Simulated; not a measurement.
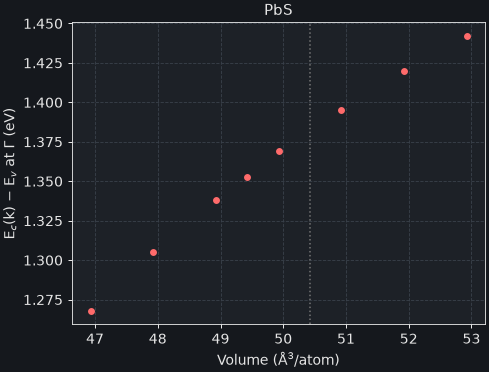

Lowest conduction level at Γ, counted from the valence-band top at Γ. One run is left out (dotted line).

System: PbS, space group C2/m, 4 atoms in the primitive cell. The cell is scaled at fixed shape and fractional positions. At 49.93 Å³/atom, a = 4.13 Å, b = 4.13 Å, c = 11.76 Å, α = 93.75°, β = 93.75°, γ = 89.21°. Level of theory: PBEsol, built-in PAW set, no spin polarisation, no spin-orbit coupling, 7×7×3 k mesh, 420 eV cutoff, Fermi-Dirac smearing of 0.01 eV.

| volume | Γ (eV) | pressure (GPa) |
| --- | --- | --- |
| 46.93 Å³/atom | 1.27 | 0.8 |
| 47.93 Å³/atom | 1.30 | 0.1 |
| 48.93 Å³/atom | 1.34 | −0.5 |
| 49.43 Å³/atom | 1.35 | −0.8 |
| 49.93 Å³/atom | 1.37 | −1.1 |
| 50.92 Å³/atom | 1.40 | −1.6 |
| 51.92 Å³/atom | 1.42 | −2.0 |
| 52.92 Å³/atom | 1.44 | −2.4 |

> Estimate the values at 50.42 Å³/atom.

A fit through the other points against the logarithm of the volume gives 1.38 eV at Γ (a straight line). The run itself gives 1.38 eV, within 0.01 eV of the estimate.

> What is the deformation potential dE/d ln V?

A straight line against ln V has a slope of +1.4 eV at Γ.

The smallest gap over all k points computed is 1.17, 1.21, 1.24, 1.26, 1.28, 1.29, 1.31, 1.34 and 1.36 eV in turn; it lies up to 0.10 eV under the lowest value plotted. The PAW data sets were made with another functional. Spin-orbit coupling is left out, which matters for Pb. The cell holds a layer with over 8 Å of vacuum. A mesh with an odd division misses points of the zone boundary, where a smaller gap can lie.

Run times: 8 timed runs behind this (inputs of 4 atoms) took 17 to 62 s of wall time each (median 22 s), on one thread of Arm Neoverse V1. Launch command: `dft run input.yaml --threads 1 --pin off --max-ram 6144MiB --backend cpu --events-out ev --progress --plain --runs-dir out`. The hosts were shared with other jobs. The program was a development build.
